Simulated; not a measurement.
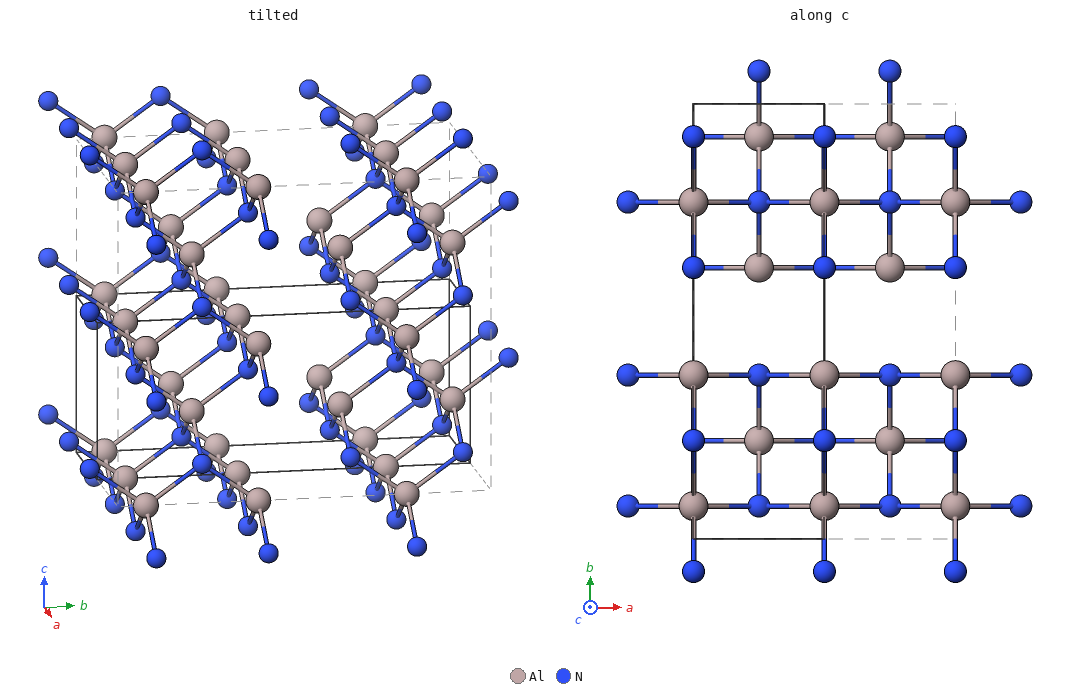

The crystal in a ball-and-stick representation, seen slightly off an axis and along the c axis. Shown are 2×1×2 repeats of the conventional unit cell, one of them outlined in solid lines. Some atoms of the next cells are drawn as well. Cell: a = 3.114 Å, b = 10.341 Å, c = 4.403 Å, α = 90.00°, β = 90.00°, γ = 90.00°.

What structure is drawn here?

- The structure is one of AlN.
- It is primitive orthorhombic, space group Pmn2_1 (No. 31).
- One cell contains 6 Al, 6 N, 12 atoms in all.
- Al takes three kinds of site: 2a with four N in a tetrahedral arrangement at about 1.9 Å; 2a with four N in a tetrahedral arrangement at about 1.9 Å; 2a with three N in a trigonal pyramidal arrangement at about 1.9 Å. N takes three kinds of site: 2a with four Al in a tetrahedral arrangement at about 1.9 Å; 2a with four Al in a tetrahedral arrangement at about 1.9 Å; 2a with three Al in a trigonal pyramidal arrangement at about 1.9 Å.
- The contacts within bonding distance build AlN layers parallel to (010).

The cell started as a structure listed in the Materials Project. The crystal was then opened or pressed together across a cut. The program was used for an electronic-structure calculation on it.

At this level of theory the run's own cell isn't at rest (stretched, at -6 GPa and forces up to 1.5 eV/Å), so its distances can differ from those at equilibrium, the more so the softer the solid.

The PBE single point behind this (12 atoms in its input) took 4.7 s of wall time on 2 threads of Arm Neoverse V2, with a peak memory of 0.38 GiB. The command was `dft run input.yaml --threads 2 --pin off --max-ram 5120MiB --backend cpu --events-out ev --progress --plain --runs-dir out`. The host was shared, and the program was a development build.
